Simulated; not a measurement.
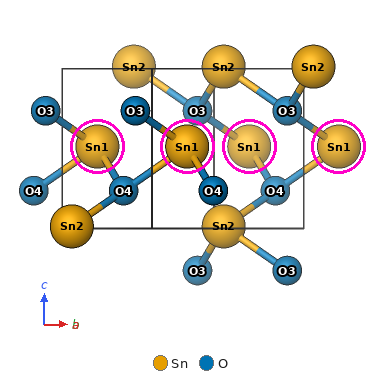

The system is SnO (Pmn2_1, No. 31; 4 atoms in the cell); the picture shows the reference structure. 
- Atom Sn1 is moved over a plane while all other atoms and the cell stay fixed (its periodic images move with it) (x along [1 0 0], y along [0 1 0], z along [0 0 1] of the conventional cell).
- Coordinates scanned: (1) shift of Sn1 along the Cartesian direction [1 1 0]; (2) shift of Sn1 along z.
- The scan uses a 5 × 5 grid.
- Points are written as (first, second).
- Energies are in eV per cell, from the lowest grid point.
- The reference cell is the one listed in the database, not relaxed at this level.
- Computed with an electronic-structure code, DFT PBEsol, scalar-relativistic, plane waves, PAW. Settings: cutoff 420 eV, k-mesh 8×6×6 in the order of the run's cell vectors, gaussian smearing 0.05 eV, no spin polarisation.

Its coordinates:

```xyz
4
Lattice="3.3550 0.0000 0.0000 0.0000 5.6741 0.0000 0.0000 0.0000 4.2220" Properties=species:S:1:pos:R:3 pbc="T T T"
Sn    0.0000    1.3159    2.1665
Sn    1.6775    4.3582    0.0555
O     0.0000    5.0570    3.1110
O     1.6775    0.6171    1.0000
```

Range: shift of Sn1 along the Cartesian direction [1 1 0] from −0.450 to 0.450 Å; shift of Sn1 along z from −0.450 to 0.450 Å.

What landscape does the calculation give?

The lowest grid point is at (0.000 Å, 0.000 Å). It is the only kind of minimum in the scanned range. The highest grid point, (−0.450 Å, −0.450 Å), lies 4.30 eV above the lowest. Near the minimum the curvatures are about 6.8 and 10 eV/Å² along the soft and the stiff direction.

| second ↓, first → | −0.450 | −0.225 | 0.000 | 0.225 | 0.450 |
| --- | --- | --- | --- | --- | --- |
| 0.450 | 2.03 | 0.92 | 0.60 | 0.76 | 1.16 |
| 0.225 | 1.27 | 0.38 | 0.19 | 0.42 | 0.85 |
| 0.000 | 1.21 | 0.21 | 0.00 | 0.23 | 0.66 |
| −0.225 | 2.18 | 0.59 | 0.16 | 0.32 | 0.70 |
| −0.450 | 4.30 | 1.56 | 0.71 | 0.72 | 1.05 |

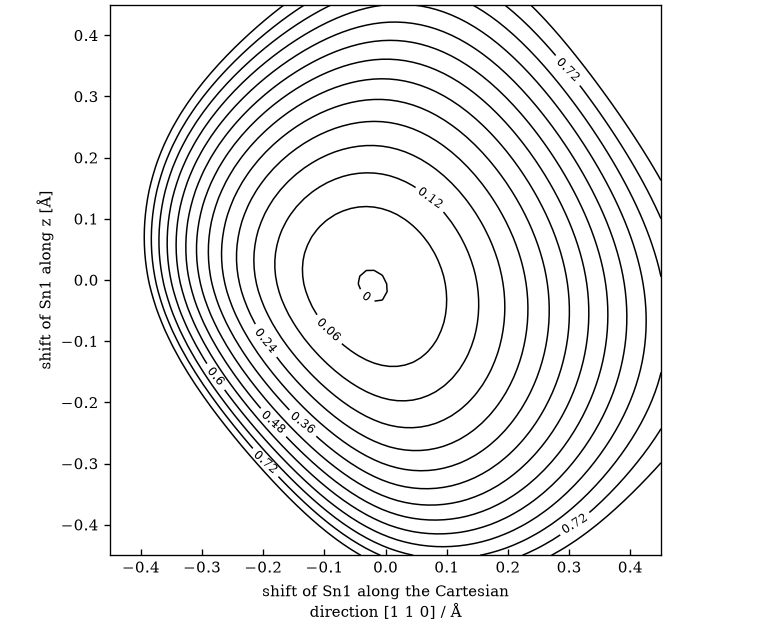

The picture shows contour lines labelled in eV (none above 0.78). Between grid points the surface is interpolated.
